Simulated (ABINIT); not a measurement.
**MoTe2: optical-spectrum calculation (part 2 of 2)**

The same run, continued: MoTe2 (P6₃/mmc, 6 atoms in the cell); Kohn-Sham DFT of a periodic cell, LDA, PseudoDojo NC SR LDA v0.4.1 standard, no spin polarisation (ABINIT 10.8.3); cutoff 952.4 eV, 10×10×2 k-mesh, fixed occupations. The structure derives from an entry of the Crystallography Open Database.

Geometry of the input (Å; fractional positions):
```
3.5182  0.0000  0.0000
-1.7591  3.0469  0.0000
0.0000  0.0000  13.9736
Te 0.6667  0.3333  0.3790
Te 0.3333  0.6667  0.8790
Te 0.6667  0.3333  0.1210
Te 0.3333  0.6667  0.6210
Mo 0.6667  0.3333  0.7500
Mo 0.3333  0.6667  0.2500
```

**What the program printed, continued**
```
--- !ResultsGS
iteration_state: {dtset: 1, }
comment   : Summary of ground state results
lattice_vectors:
- [  6.6484345,   0.0000000,   0.0000000, ]
- [ -3.3242172,   5.7577131,   0.0000000, ]
- [  0.0000000,   0.0000000,  26.4062770, ]
lattice_lengths: [   6.64843,    6.64843,   26.40628, ]
lattice_angles: [ 90.000,  90.000, 120.000, ] # degrees, (23, 13, 12)
lattice_volume:   1.0108264E+03
convergence: {deltae:  1.285E-11, res2:  8.615E-13, residm:  1.105E-15, diffor: null, }
etotal    :  -5.59326615E+02
entropy   :   0.00000000E+00
fermie    :   2.83863714E-01
cartesian_stress_tensor: # hartree/bohr^3
- [  1.02324780E-04,  -1.38793202E-13,   0.00000000E+00, ]
- [ -1.38793202E-13,   1.02324780E-04,   0.00000000E+00, ]
- [  0.00000000E+00,   0.00000000E+00,   9.97124890E-05, ]
pressure_GPa:  -2.9849E+00
xred      :
- [  6.6667E-01,   3.3333E-01,   3.7900E-01, Te]
- [  3.3333E-01,   6.6667E-01,   8.7900E-01, Te]
- [  6.6667E-01,   3.3333E-01,   1.2100E-01, Te]
- [  3.3333E-01,   6.6667E-01,   6.2100E-01, Te]
- [  6.6667E-01,   3.3333E-01,   7.5000E-01, Mo]
- [  3.3333E-01,   6.6667E-01,   2.5000E-01, Mo]
cartesian_forces: # hartree/bohr
- [  6.07506604E-29,  -1.51989111E-28,  -4.53653257E-03, ]
- [  6.07506604E-29,   3.62435571E-28,  -4.53653257E-03, ]
- [ -1.82251981E-28,  -7.13179673E-28,   4.53653257E-03, ]
- [  2.02502201E-29,   5.72882032E-28,   4.53653257E-03, ]
- [  1.41751541E-28,   5.96264972E-28,   1.44560290E-19, ]
- [ -1.01251101E-28,  -6.66413792E-28,   1.44560290E-19, ]
force_length_stats: {min:   1.44560290E-19, max:   4.53653257E-03, mean:   3.02435504E-03, }
...

 Integrated electronic density in atomic spheres:
 ------------------------------------------------
 Atom  Sphere_radius  Integrated_density
    1        2.00000         11.97332747
    2        2.00000         11.97332747
    3        2.00000         11.97332747
    4        2.00000         11.97332747
    5        2.00000         10.54329797
    6        2.00000         10.54329797
================================================================================

 ----iterations are completed or convergence reached----

 Mean square residual over all n,k,spin=   20.099E-19; max=  11.055E-16
 reduced coordinates (array xred) for    6 atoms
       0.666666666667      0.333333333333      0.379000000000
       0.333333333333      0.666666666667      0.879000000000
       0.666666666667      0.333333333333      0.121000000000
       0.333333333333      0.666666666667      0.621000000000
       0.666666666667      0.333333333333      0.750000000000
       0.333333333333      0.666666666667      0.250000000000
 rms dE/dt=  5.6471E-02; max dE/dt=  1.1979E-01; dE/dt below (all hartree)
    1      -0.000000000000      0.000000000000      0.119792935463
    2      -0.000000000000     -0.000000000000      0.119792935463
    3       0.000000000000      0.000000000000     -0.119792935463
    4      -0.000000000000     -0.000000000000     -0.119792935463
    5      -0.000000000000     -0.000000000000      0.000000000000
    6       0.000000000000      0.000000000000      0.000000000000

 cartesian coordinates (angstrom) at end:
    1      1.75909999882644     1.01561685783685     5.29599439641302
    2      0.00000000001764     2.03123371567370    12.28279439168086
    3      1.75909999882644     1.01561685783685     1.69080559885482
    4      0.00000000001764     2.03123371567370     8.67760559412265
    5      1.75909999882644     1.01561685783685    10.48019999290175
    6      0.00000000001764     2.03123371567370     3.49339999763392

 cartesian forces (hartree/bohr) at end:
    1      0.00000000000000    -0.00000000000000    -0.00453653256671
    2      0.00000000000000     0.00000000000000    -0.00453653256671
    3     -0.00000000000000    -0.00000000000000     0.00453653256671
    4      0.00000000000000     0.00000000000000     0.00453653256671
    5      0.00000000000000     0.00000000000000     0.00000000000000
    6     -0.00000000000000    -0.00000000000000     0.00000000000000
 frms,max,avg= 2.1385420E-03 4.5365326E-03   0.000E+00  0.000E+00  0.000E+00 h/b

 cartesian forces (eV/Angstrom) at end:
    1      0.00000000000000    -0.00000000000000    -0.23327788391198
    2      0.00000000000000     0.00000000000000    -0.23327788391198
    3     -0.00000000000000    -0.00000000000000     0.23327788391198
    4      0.00000000000000     0.00000000000000     0.23327788391198
    5      0.00000000000000     0.00000000000000     0.00000000000000
    6     -0.00000000000000    -0.00000000000000     0.00000000000000
 frms,max,avg= 1.0996825E-01 2.3327788E-01   0.000E+00  0.000E+00  0.000E+00 e/A
 length scales=  1.000000000000  1.000000000000  1.000000000000 bohr
              =  0.529177210544  0.529177210544  0.529177210544 angstroms
 Fermi (or HOMO) energy (hartree) =   0.28386   Average Vxc (hartree)=  -0.41586
 Eigenvalues (hartree) for nkpt=  14  k points:
 kpt#   1, nband= 46, wtk=  0.01000, kpt=  0.0000  0.0000  0.2500 (reduced coord)
  -1.94665   -1.94665   -1.06108   -1.06108   -1.06107   -1.06107   -1.06061   -1.06061
  -1.06060   -1.06060   -1.05895   -1.05895   -1.05891   -1.05891   -1.05857   -1.05857
  -1.05853   -1.05853   -1.05836   -1.05832   -1.05802   -1.05798   -0.99923   -0.99923
  -0.99333   -0.99333   -0.99333   -0.99333   -0.19652   -0.18871   -0.16266   -0.15023
   0.07241    0.10417    0.18294    0.21644    0.21644    0.21683    0.21683    0.23335
   0.24547    0.24547    0.24641    0.24641    0.27678    0.28386
 prteigrs : prtvol=0 or 1, do not print more k-points.

--- !EnergyTerms
iteration_state     : {dtset: 1, }
comment             : Components of total free energy in Hartree
kinetic             :  2.72004797118406E+02
hartree             :  1.38995442241596E+02
xc                  : -1.17689723609743E+02
Ewald energy        : -3.42379529339198E+02
psp_core            :  1.60519595743763E+01
local_psp           : -4.27871155560807E+02
non_local_psp       : -9.84384053508084E+01
total_energy        : -5.59326614926179E+02
total_energy_eV     : -1.52200525564133E+04
band_energy         : -5.79275061116047E+01
...

 Cartesian components of stress tensor (hartree/bohr^3)
  sigma(1 1)=  1.02324780E-04  sigma(3 2)=  0.00000000E+00
  sigma(2 2)=  1.02324780E-04  sigma(3 1)=  0.00000000E+00
  sigma(3 3)=  9.97124890E-05  sigma(2 1)= -1.38793202E-13

-Cartesian components of stress tensor (GPa)         [Pressure= -2.9849E+00 GPa]
- sigma(1 1)=  3.01049897E+00  sigma(3 2)=  0.00000000E+00
- sigma(2 2)=  3.01049898E+00  sigma(3 1)=  0.00000000E+00
- sigma(3 3)=  2.93364271E+00  sigma(2 1)= -4.08343698E-09

================================================================================
== DATASET  2 ==================================================================

--- !DatasetInfo
iteration_state: {dtset: 2, }
dimensions: {natom: 6, nkpt: 14, mband: 58, nsppol: 1, nspinor: 1, nspden: 1, mpw: 10028, }
cutoff_energies: {ecut:  35.0, pawecutdg:  -1.0, }
electrons: {nelect:   9.20000000E+01, charge:   0.00000000E+00, occopt:   1.00000000E+00, tsmear:   1.00000000E-02, }
meta: {optdriver: 0, ionmov: 0, optcell: 0, iscf: -2, paral_kgb: 0, }
...

 mkfilename : getden/=0, take file _DEN from output of DATASET   1.

 Exchange-correlation functional for the present dataset will be:
  LDA: Perdew-Wang 92 LSD fit to Ceperley-Alder data - ixc=7
  J.P.Perdew and Y.Wang, PRB 45, 13244 (1992)

 Real(R)+Recip(G) space primitive vectors, cartesian coordinates (Bohr,Bohr^-1):
 R(1)=  6.6484345  0.0000000  0.0000000  G(1)=  0.1504113  0.0868400  0.0000000
 R(2)= -3.3242172  5.7577131  0.0000000  G(2)=  0.0000000  0.1736801  0.0000000
 R(3)=  0.0000000  0.0000000 26.4062770  G(3)=  0.0000000  0.0000000  0.0378698
 Unit cell volume ucvol=  1.0108264E+03 bohr^3
 Angles (23,13,12)=  9.00000000E+01  9.00000000E+01  1.20000000E+02 degrees

 getcut: wavevector=  0.0000  0.0000  0.0000  ngfft=  36  36 144
         ecut(hartree)=     35.000   => boxcut(ratio)=   2.03322
--------------------------------------------------------------------------------

================================================================================
 Non-SCF case, kpt    1 (  0.00000  0.00000  0.25000), residuals and eigenvalues=
  3.75E-13  4.68E-13  5.07E-13  2.40E-13  7.41E-13  2.26E-13  6.17E-13  2.56E-13
  8.03E-13  7.97E-13  8.29E-13  3.46E-13  5.55E-13  3.51E-13  2.93E-13  7.09E-13
  4.56E-13  7.77E-13  7.54E-13  7.13E-13  8.66E-13  3.59E-13  2.51E-13  3.90E-13
  1.77E-13  1.48E-13  3.58E-13  3.81E-13  9.68E-13  2.54E-13  3.06E-13  3.11E-13
  2.55E-13  4.80E-13  6.29E-13  3.34E-13  2.51E-13  6.75E-13  3.99E-13  7.74E-13
  4.25E-13  6.42E-13  3.85E-13  4.23E-13  3.39E-13  5.61E-13  6.14E-13  3.99E-13
  2.84E-13  6.45E-13  3.44E-13  3.23E-13  9.05E-13  6.37E-13  5.84E-11  8.28E-10
  3.39E-06  1.66E-05
 -1.9467E+00 -1.9467E+00 -1.0611E+00 -1.0611E+00 -1.0611E+00 -1.0611E+00
 -1.0606E+00 -1.0606E+00 -1.0606E+00 -1.0606E+00 -1.0590E+00 -1.0590E+00
 -1.0589E+00 -1.0589E+00 -1.0586E+00 -1.0586E+00 -1.0585E+00 -1.0585E+00
 -1.0584E+00 -1.0583E+00 -1.0580E+00 -1.0580E+00 -9.9923E-01 -9.9923E-01
 -9.9333E-01 -9.9333E-01 -9.9333E-01 -9.9333E-01 -1.9652E-01 -1.8871E-01
 -1.6266E-01 -1.5023E-01  7.2412E-02  1.0417E-01  1.8294E-01  2.1644E-01
  2.1644E-01  2.1683E-01  2.1683E-01  2.3335E-01  2.4547E-01  2.4547E-01
  2.4641E-01  2.4641E-01  2.7678E-01  2.8386E-01  3.9005E-01  3.9005E-01
  3.9278E-01  3.9278E-01  3.9978E-01  3.9978E-01  4.0576E-01  4.0576E-01
  4.9371E-01  5.0787E-01  5.5578E-01  5.6720E-01
 prteigrs : prtvol=0 or 1, do not print more k-points.

--- !ResultsGS
iteration_state: {dtset: 2, }
comment   : Summary of ground state results
lattice_vectors:
- [  6.6484345,   0.0000000,   0.0000000, ]
- [ -3.3242172,   5.7577131,   0.0000000, ]
- [  0.0000000,   0.0000000,  26.4062770, ]
lattice_lengths: [   6.64843,    6.64843,   26.40628, ]
lattice_angles: [ 90.000,  90.000, 120.000, ] # degrees, (23, 13, 12)
lattice_volume:   1.0108264E+03
convergence: {deltae:  0.000E+00, res2:  0.000E+00, residm:  9.986E-13, diffor:  0.000E+00, }
etotal    :  -5.59326615E+02
entropy   :   0.00000000E+00
fermie    :   2.83863714E-01
cartesian_stress_tensor: null
pressure_GPa: null
xred      :
- [  6.6667E-01,   3.3333E-01,   3.7900E-01, Te]
- [  3.3333E-01,   6.6667E-01,   8.7900E-01, Te]
- [  6.6667E-01,   3.3333E-01,   1.2100E-01, Te]
- [  3.3333E-01,   6.6667E-01,   6.2100E-01, Te]
- [  6.6667E-01,   3.3333E-01,   7.5000E-01, Mo]
- [  3.3333E-01,   6.6667E-01,   2.5000E-01, Mo]
cartesian_forces: null
force_length_stats: {min: null, max: null, mean: null, }
...

 Integrated electronic density in atomic spheres:
 ------------------------------------------------
 Atom  Sphere_radius  Integrated_density
    1        2.00000         11.97332747
    2        2.00000         11.97332747
    3        2.00000         11.97332747
    4        2.00000         11.97332747
    5        2.00000         10.54329797
    6        2.00000         10.54329797
================================================================================

 ----iterations are completed or convergence reached----

 Mean square residual over all n,k,spin=   52.351E-14; max=  99.858E-14
 reduced coordinates (array xred) for    6 atoms
       0.666666666667      0.333333333333      0.379000000000
       0.333333333333      0.666666666667      0.879000000000
       0.666666666667      0.333333333333      0.121000000000
       0.333333333333      0.666666666667      0.621000000000
       0.666666666667      0.333333333333      0.750000000000
       0.333333333333      0.666666666667      0.250000000000

 cartesian coordinates (angstrom) at end:
    1      1.75909999882644     1.01561685783685     5.29599439641302
    2      0.00000000001764     2.03123371567370    12.28279439168086
    3      1.75909999882644     1.01561685783685     1.69080559885482
    4      0.00000000001764     2.03123371567370     8.67760559412265
    5      1.75909999882644     1.01561685783685    10.48019999290175
    6      0.00000000001764     2.03123371567370     3.49339999763392
 length scales=  1.000000000000  1.000000000000  1.000000000000 bohr
              =  0.529177210544  0.529177210544  0.529177210544 angstroms
 Eigenvalues (hartree) for nkpt=  14  k points:
 kpt#   1, nband= 58, wtk=  0.01000, kpt=  0.0000  0.0000  0.2500 (reduced coord)
  -1.94665   -1.94665   -1.06108   -1.06108   -1.06107   -1.06107   -1.06061   -1.06061
  -1.06060   -1.06060   -1.05895   -1.05895   -1.05891   -1.05891   -1.05857   -1.05857
  -1.05853   -1.05853   -1.05836   -1.05832   -1.05802   -1.05798   -0.99923   -0.99923
  -0.99333   -0.99333   -0.99333   -0.99333   -0.19652   -0.18871   -0.16266   -0.15023
   0.07241    0.10417    0.18294    0.21644    0.21644    0.21683    0.21683    0.23335
   0.24547    0.24547    0.24641    0.24641    0.27678    0.28386    0.39005    0.39005
   0.39278    0.39278    0.39978    0.39978    0.40576    0.40576    0.49371    0.50787
   0.55578    0.56720
 prteigrs : prtvol=0 or 1, do not print more k-points.

================================================================================
== DATASET  3 ==================================================================

--- !DatasetInfo
iteration_state: {dtset: 3, }
dimensions: {natom: 6, nkpt: 14, mband: 54, nsppol: 1, nspinor: 1, nspden: 1, mpw: 10028, }
cutoff_energies: {ecut:  35.0, pawecutdg:  -1.0, }
electrons: {nelect:   9.20000000E+01, charge:   0.00000000E+00, occopt:   1.00000000E+00, tsmear:   1.00000000E-02, }
meta: {optdriver: 8, wfk_task: 7, }
...

 mkfilename : getwfk/=0, take file _WFK from output of DATASET   2.

 Exchange-correlation functional for the present dataset will be:
  LDA: Perdew-Wang 92 LSD fit to Ceperley-Alder data - ixc=7
  J.P.Perdew and Y.Wang, PRB 45, 13244 (1992)

--------------------------------------------------------------------------------

 Computation of velocity matrix elements (DDK)

 Parameters extracted from the Abinit header:
    ecut:     35.0
    nkpt:    200
    mband:   58
    nsppol:  1
    nspinor: 1
    useylm:  0
    inclvkb: 2
    bmin: 1, bmax: 58
    Computing diagonal and off-diagonal matrix elements
    Between band index bmin: 1, bmax: 58

== END DATASET(S) ==============================================================
================================================================================

 -outvars: echo values of variables after computation  --------
            acell      1.0000000000E+00  1.0000000000E+00  1.0000000000E+00 Bohr
           etotal1    -5.5932661493E+02
           etotal3     0.0000000000E+00
            fcart1     6.0750660386E-29 -1.5198911055E-28 -4.5365325667E-03
                       6.0750660386E-29  3.6243557132E-28 -4.5365325667E-03
                      -1.8225198116E-28 -7.1317967259E-28  4.5365325667E-03
                       2.0250220129E-29  5.7288203208E-28  4.5365325667E-03
                       1.4175154090E-28  5.9626497217E-28  1.4456028966E-19
                      -1.0125110064E-28 -6.6641379242E-28  1.4456028966E-19
            fcart3     0.0000000000E+00  0.0000000000E+00  0.0000000000E+00
                       0.0000000000E+00  0.0000000000E+00  0.0000000000E+00
                       0.0000000000E+00  0.0000000000E+00  0.0000000000E+00
                       0.0000000000E+00  0.0000000000E+00  0.0000000000E+00
                       0.0000000000E+00  0.0000000000E+00  0.0000000000E+00
                       0.0000000000E+00  0.0000000000E+00  0.0000000000E+00
            rprim      6.6484344517E+00  0.0000000000E+00  0.0000000000E+00
                      -3.3242172258E+00  5.7577131305E+00  0.0000000000E+00
                       0.0000000000E+00  0.0000000000E+00  2.6406276975E+01
           strten1     1.0232478010E-04  1.0232478048E-04  9.9712488989E-05
                       0.0000000000E+00  0.0000000000E+00 -1.3879320181E-13
           strten3     0.0000000000E+00  0.0000000000E+00  0.0000000000E+00
                       0.0000000000E+00  0.0000000000E+00  0.0000000000E+00
           xangst      1.7590999988E+00  1.0156168578E+00  5.2959943964E+00
                       1.7638941709E-11  2.0312337157E+00  1.2282794392E+01
                       1.7590999988E+00  1.0156168578E+00  1.6908055989E+00
                       1.7638941709E-11  2.0312337157E+00  8.6776055941E+00
                       1.7590999988E+00  1.0156168578E+00  1.0480199993E+01
                       1.7638941709E-11  2.0312337157E+00  3.4933999976E+00
             xred      6.6666666667E-01  3.3333333333E-01  3.7900000000E-01
                       3.3333333333E-01  6.6666666667E-01  8.7900000000E-01
                       6.6666666667E-01  3.3333333333E-01  1.2100000000E-01
                       3.3333333333E-01  6.6666666667E-01  6.2100000000E-01
                       6.6666666667E-01  3.3333333333E-01  7.5000000000E-01
                       3.3333333333E-01  6.6666666667E-01  2.5000000000E-01
 Calculation completed.
```

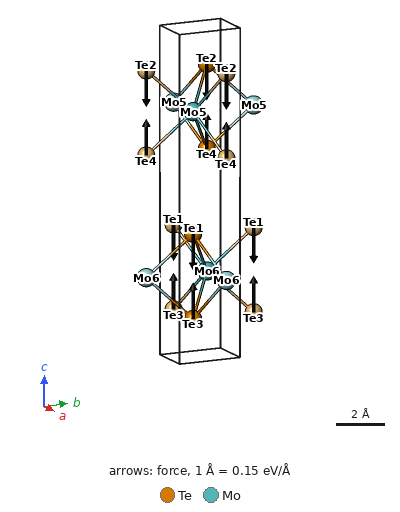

Fig. 1: Forces on the atoms as black arrows (ball-and-stick view of the cell of the calculation, seen slightly off an axis; neighbours outside the cell are drawn fainter; atoms are numbered from 1 in the order of the input). The largest act on all 4 Te atoms (0.23 eV/Å). The geometry is not a stationary point of this energy.

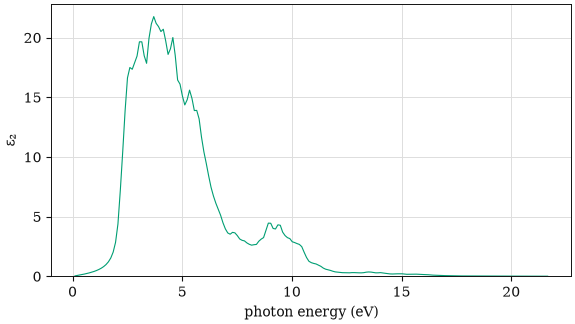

Fig. 2: Imaginary part of the dielectric function (first component that the program prints). The highest peak, 21.8, lies at 3.70 eV.

**Summary**

```tsv
quantity	value
outcome	converged
space group (tolerance 0.01 Å)	P6₃/mmc (194)
electrons treated	92
free energy	−15220.0526 eV
Fermi energy	7.724 eV
pressure	−2.98 GPa
largest force (length of the vector)	0.233 eV/Å
```

**Notes**

Further notes kept with the run: Slow version without MPI-IO support. Processors send data to master.

Hardware used: 4 MPI ranks of Intel Xeon Platinum 8488C (Sapphire Rapids). The host was shared with other jobs.
